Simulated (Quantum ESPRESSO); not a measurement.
# Energy of AlPt along an even scaling of the cell

System: AlPt (Pm-3m, 2 atoms in the cell).
Method: Kohn-Sham DFT of a periodic cell, PBEsol, GBRV 1.5 PBEsol, no spin polarisation (Quantum ESPRESSO 7.5).

The 7 runs differ only in the geometry, by an even scaling of the cell at fixed fractional positions. The structure derives from a Materials Project entry.

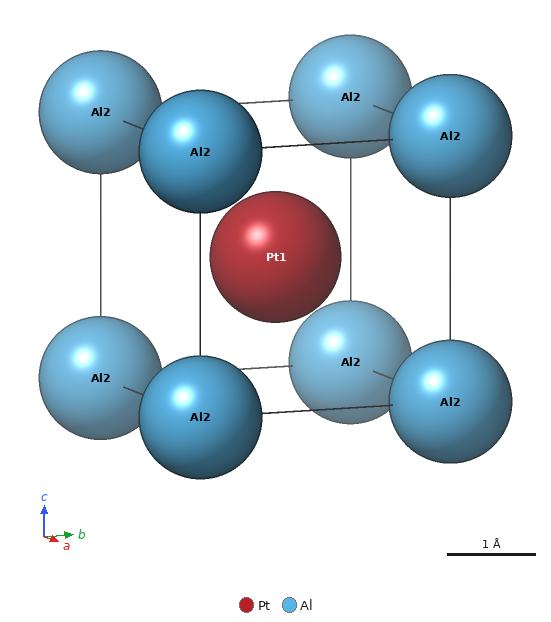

Figure 1. The structure of run 4 (spheres-only view of the cell of the calculation, seen slightly off an axis; atoms are numbered from 1 in the order of the input). An atom can appear more than once, as a periodic image.

**Input of run 4**
```
&CONTROL
  calculation = 'scf'
  prefix = 'pwscf'
  outdir = './tmp'
  pseudo_dir = './pseudo'
  tprnfor = .true.
  tstress = .true.
  disk_io = 'low'
/
&SYSTEM
  ibrav = 0
  nat = 2
  ntyp = 2
  ecutwfc = 45
  ecutrho = 360
  nbnd = 16
  occupations = 'smearing'
  smearing = 'fd'
  degauss = 0.00367493
/
&ELECTRONS
  conv_thr = 4d-10
  electron_maxstep = 120
  mixing_beta = 0.5
/
ATOMIC_SPECIES
Pt   195.0840 pt_pbesol_v1.4.uspp.F.UPF
Al    26.9815 al_pbesol_v1.uspp.F.UPF
CELL_PARAMETERS angstrom
   3.0915460000    0.0000000000    0.0000000000
   0.0000000000    3.0915460000    0.0000000000
   0.0000000000    0.0000000000    3.0915460000
ATOMIC_POSITIONS crystal
Pt     0.5000000000    0.5000000000    0.5000000000
Al     0.0000000000    0.0000000000    0.0000000000
K_POINTS automatic
9 9 9 0 0 0
```

**File pp_density.in of run 4**
```
&INPUTPP
  prefix = 'pwscf'
  outdir = './tmp'
  filplot = 'density.dat'
  plot_num = 0
/
&PLOT
  nfile = 1
  filepp(1) = 'density.dat'
  iflag = 3
  output_format = 6
  fileout = 'density.cube'
/
```

**File pp_potential.in of run 4**
```
&INPUTPP
  prefix = 'pwscf'
  outdir = './tmp'
  filplot = 'potential.dat'
  plot_num = 11
/
&PLOT
  nfile = 1
  filepp(1) = 'potential.dat'
  iflag = 3
  output_format = 6
  fileout = 'potential.cube'
/
```

Command:
```bash
OMP_NUM_THREADS=1 mpirun -n 2 pw.x -nk 2 -in pw.in > pw.out
OMP_NUM_THREADS=1 mpirun -n 1 pp.x -in pp_density.in > pp_density.out
OMP_NUM_THREADS=1 mpirun -n 1 pp.x -in pp_potential.in > pp_potential.out
```

Lattice vectors (Å) and fractional positions of run 4:
```
   3.091546    0.000000    0.000000
   0.000000    3.091546    0.000000
   0.000000    0.000000    3.091546
Pt  0.500000  0.500000  0.500000
Al  0.000000  0.000000  0.000000
```

Run 5 has the same physical settings and fractional positions; its lattice vectors (Å) are:
```
   3.112020    0.000000    0.000000
   0.000000    3.112020    0.000000
   0.000000    0.000000    3.112020
```

**Results, with one run withheld**

```csv
run,volume per atom (Å³),"free energy per atom, from the lowest run given (meV)",pressure (GPa)
1,13.888,7.79,6.28
2,14.183,0.00,1.61
3,14.478,0.39,−2.54
4,14.774,8.00,−6.23
5,15.069,?,?
6,15.365,41.79,−12.42
7,15.660,66.59,−14.99
```

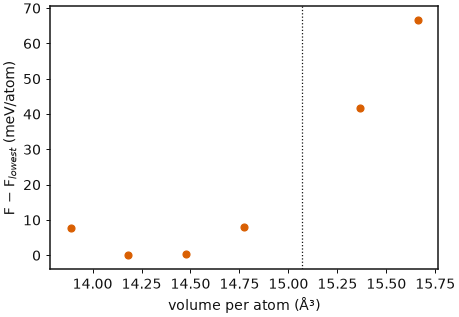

Figure 2. Free energy per atom of the runs given; the dotted line marks run 5.

What should run 5 give?

A cubic polynomial in V^(−2/3) (the Birch–Murnaghan form), fitted to the 6 runs given, misses them by at most 0.02 meV per atom. With x = V^(−2/3) − 0.16662 Å⁻², it reads F = 5.5549 − 4206.8 x + 6.9482e+05 x² + 1.5662e+06 x³ (meV per atom). At run 5 it gives 22.01 meV per atom, and the run itself gives 22.06. The slope of the fit gives a pressure −dF/dV of −9.22 GPa there, and the run prints −9.51 GPa. The two needn't agree exactly: the fit is approximate, and the printed stress carries an error of its own. The fit has its minimum at 14.315 Å³ per atom, where V d²F/dV² gives 203 GPa: the bulk modulus at this level, since symmetry fixes the shape and the positions.

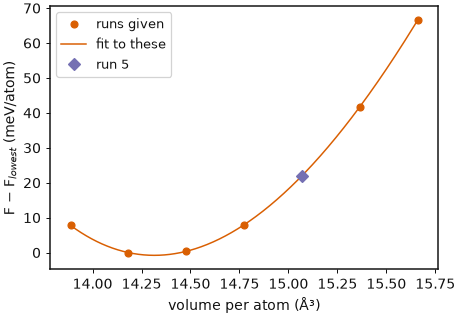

Figure 3. The fit and the withheld run.

**Some lines of the output (run 5)**
```
[...]
     number of k points=    35  Fermi-Dirac smearing, width (Ry)=  0.0037
     total energy              =    -216.39476550 Ry
     total energy              =    -217.19080720 Ry
     total energy              =    -217.33782871 Ry
     total energy              =    -217.34712154 Ry
     total energy              =    -217.35072372 Ry
     total energy              =    -217.35077588 Ry
     total energy              =    -217.35077662 Ry
     total energy              =    -217.35077664 Ry
     the Fermi energy is    15.8748 ev
!    total energy              =    -217.35077664 Ry
     The total energy is F=E-TS. E is the sum of the following terms:
     Computing stress (Cartesian axis) and pressure
          total   stress  (Ry/bohr**3)                   (kbar)     P=      -95.12
```

Notes on the run: negative rho. Spin–orbit coupling is left out, which matters for Pt.

Cost: 7 timed runs behind this (PBEsol single point; inputs of 2 atoms) took 4.4 to 6.7 s of wall time each (median 4.6 s), on 2 MPI ranks of Arm Neoverse V2. The hosts were shared with other jobs.
